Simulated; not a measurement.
# NaGdO$_{2}$ (cell with a defect): what the fields show

```yaml
crystal:
  lattice:
    - [-2.32647, -2.32647, 5.23315]
    - [-2.32647, -2.32647, -5.23315]
    - [4.65294, -4.65294, 0.00000]
  atoms:
    - { symbol: Na, position: [0.07525, 0.99437, 0.45536] }
    - { symbol: Na, position: [0.51448, 0.44154, 0.04517] }
    - { symbol: Na, position: [0.46842, 0.07049, 0.70230] }
    - { symbol: Na, position: [0.90574, 0.51583, 0.29517] }
    - { symbol: Gd, position: [0.51486, 0.56668, 0.54958] }
    - { symbol: Gd, position: [0.89529, 0.96067, 0.93635] }
    - { symbol: Gd, position: [0.46573, 0.94519, 0.19872] }
    - { symbol: Gd, position: [0.08619, 0.54999, 0.81351] }
    - { symbol: O, position: [0.11184, 0.79740, 0.06462] }
    - { symbol: O, position: [0.72260, 0.80293, 0.27499] }
    - { symbol: O, position: [0.20953, 0.25172, 0.76096] }
    - { symbol: O, position: [0.48931, 0.25618, 0.37333] }
    - { symbol: O, position: [0.86759, 0.71109, 0.68565] }
    - { symbol: O, position: [0.25889, 0.71039, 0.47507] }
    - { symbol: O, position: [0.77234, 0.25875, 0.98874] }
    - { symbol: O, position: [0.49063, 0.75612, 0.87468] }
```

Spin-polarised.

Level of theory: DFT r2SCAN, scalar-relativistic, plane waves, PAW.

Core electrons are frozen (PAW), and the valence fields are smoothed inside the atomic spheres.

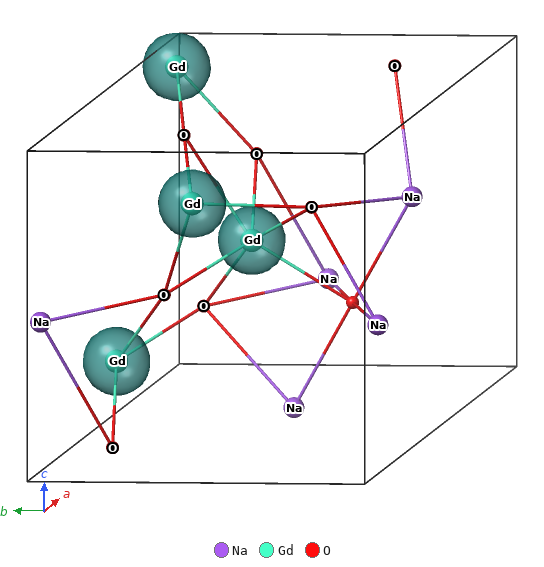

Figure 1. Isosurface of the spin density at +2 e/Å³ (teal), seen at an oblique angle. Sticks mark near contacts.

Question: Where is the spin, and how is it ordered?

Answer: The spin density sits on Gd: +6.8 μB (×4) in one cell of 16 atoms: parallel moments (a ferromagnetic arrangement) in this solution. The cell of the calculation (16 atoms) carries 28.0 μB of net spin moment.

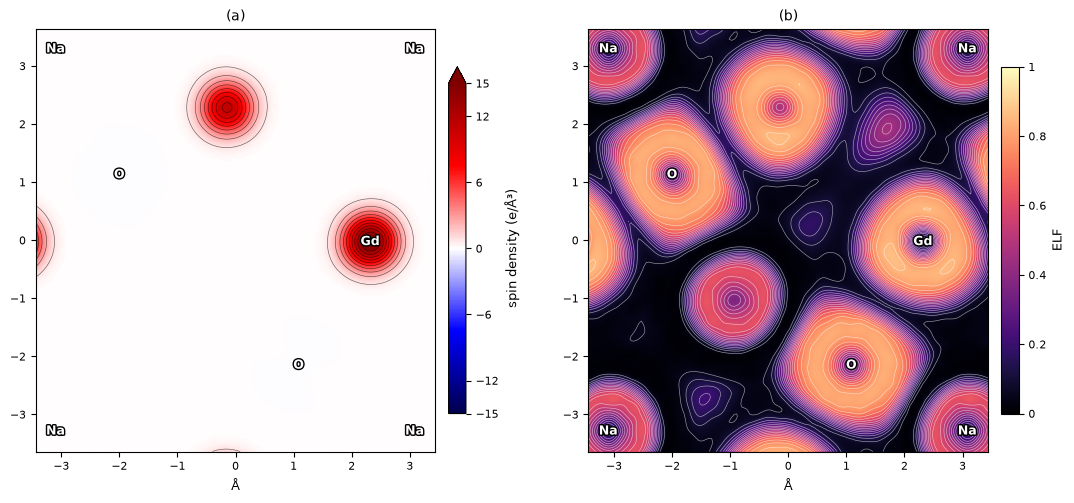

Figure 2. (a) spin density; (b) ELF on the (100) plane of the calculation cell.

Question: Read the bonding off the picture.

Answer: Atoms in the plane: Na, Gd and O. Atoms just off the plane (Na, 0.3 Å away and Gd, 0.3 Å away) can leave unmarked features too. Na–O (2.31 Å): the ELF peaks at about 0.85 in the valence shell of O, 0.6 Å from its nucleus, and is about 0.15 at the midpoint: a closed-shell, largely ionic contact. Na–O (2.43 Å): the ELF peaks at about 0.80 in the valence shell of O, 0.6 Å from its nucleus, and is about 0.15 at the midpoint: a closed-shell, largely ionic contact. The features right at Na and Gd lie inside the PAW spheres, where the map follows smoothed inner orbitals and isn't to be read closely.

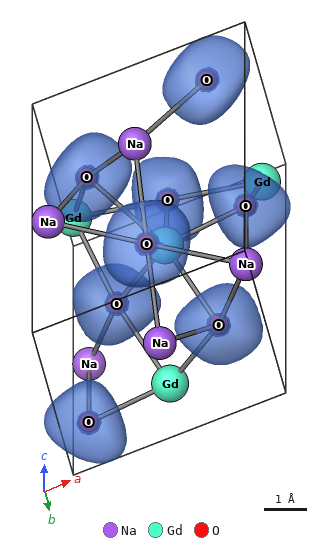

Figure 3. Isosurface of the electron localisation function at 0.6 (blue), seen at an oblique angle. Core shells and regions of very low density are left out. Sticks mark near contacts.

Question: Identify the bonds, lone pairs and shells in this picture.

Answer: At this value the surface marks out eight regions wrapped around O (the valence shell of each), counted in one cell of 16 atoms. Any copies at cell faces, edges or corners count once. Profiles from the grid: Gd–O (2.16 Å): the ELF peaks at about 0.80 in the valence shell of O, 0.6 Å from its nucleus, and drops to about 0.20 between the two atoms: no shared electron pair shows on this line. Na–O (2.24 Å): the ELF peaks at about 0.85 in the valence shell of O, 0.6 Å from its nucleus, and is about 0.10 at the midpoint (a largely ionic contact).

Question: Does the calculation give a band gap?

Answer: It is gapped, with a Kohn–Sham gap of 3.2 eV on the k-point mesh, an upper bound to the gap of this method.

The r2SCAN relaxation behind this (16 atoms in its input) needed 3 min on 8 threads of Arm Neoverse V2, with a peak memory of 1.7 GiB. Command: `dft run input.yaml --threads 8 --pin off --max-ram 14336MiB --backend cpu --events-out ev --progress --plain --runs-dir out`. The host was shared with other jobs. The program was a development build.
